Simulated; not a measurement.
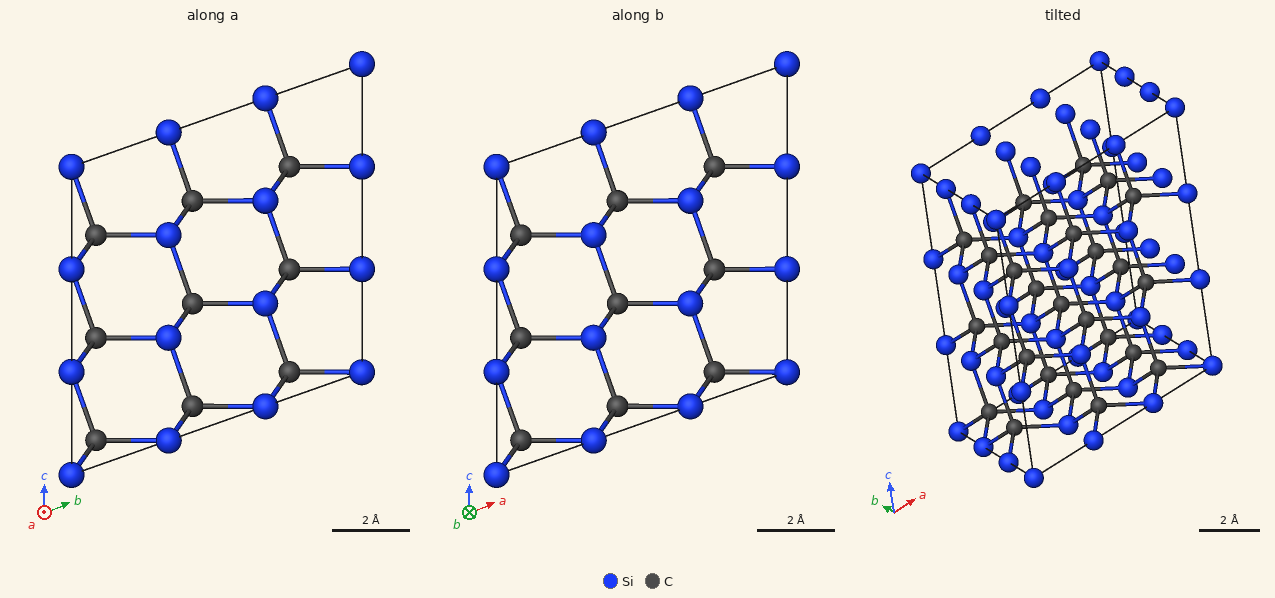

Ball-and-stick model, viewed along the a axis, along the b axis and slightly off an axis. Lines trace the edges of the simulation cell.

Connected in the drawing: C–Si up to 2.17 Å (cut-off distances).

The composition is Si$_{27}$C$_{26}$.

**Describe the coordination of C.**

Four Si in a tetrahedral arrangement at about 1.9 Å.

**How do the bonded atoms link up through the crystal?**

The bonds build a three-dimensional framework.

Origin of the cell: a structure as deposited in the Crystallography Open Database, repeated into a supercell with a point defect put in. The atoms were relaxed in a fixed cell with the program, DFT, PBE, plane-wave PAW, scalar-relativistic, frozen cores.

Cost: the run behind this (53 atoms in its input) took 32 s on 4 threads of Intel Xeon Platinum 8488C (Sapphire Rapids), with a peak memory of 2.1 GiB. The host was shared with other jobs. The program was a development build.
